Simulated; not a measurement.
System: Re.

Input

```
crystal:
  lattice:
    - [0.0, 1.975, 1.975]
    - [1.975, 0.0, 1.975]
    - [1.975, 1.975, 0.0]
  atoms:
    - { symbol: Re, position: [0.0, 0.0, 0.0] }
basis:
  ecutwfc: 420
kpoints:
  mp_grid: { grid: [22, 22, 22] }
hamiltonian:
  xc: pbesol
scf:
  occupations: { method: gaussian, width: 0.15 }
output:
  forces: true
  stress: true
  eigenvalues: true
  write_density: true
  write_potential: true
  elf: true
  volumetric_format: npy
```

Run with:

```sh
dft run input.yaml --threads 1 --pin off --max-ram 2560MiB --backend cpu --events-out ev --progress --plain --runs-dir out
```

Below, planes, directions and counts refer to the conventional cell (a = 3.95 Å, b = 3.95 Å, c = 3.95 Å, α = 90.00°, β = 90.00°, γ = 90.00°).

Space group Fm-3m; computed pressure about −19 GPa in this cell; computed without spin polarisation.

The calculation used an electronic-structure code, DFT PBEsol, scalar-relativistic, plane waves, PAW.

Question: What will maps of the valence pseudo-density and electron localisation function show?

Answer: Re–Re (2.79 Å): the density is about 0.4 e/Å³ at the midpoint; the ELF is about 0.40 at the midpoint.

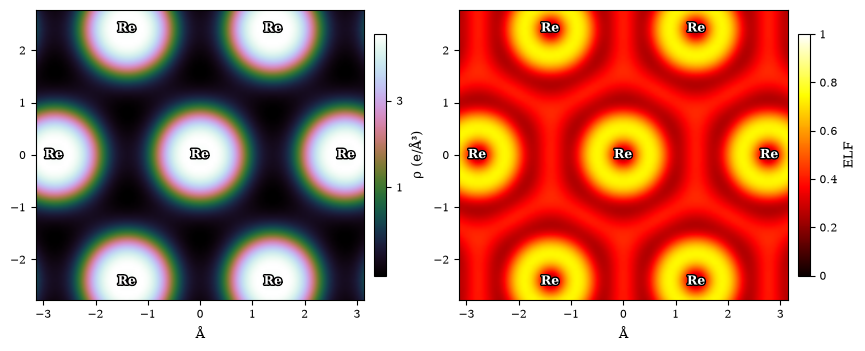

Computed valence pseudo-density and electron localisation function on the (111) plane of the conventional cell, in this order. 

Time and hardware: a run of the PBEsol single point behind this needed 5 s of wall time on one thread of Arm Neoverse V1, with a peak memory of 0.33 GiB. The host was shared, so the time is rough. The program was a development build.
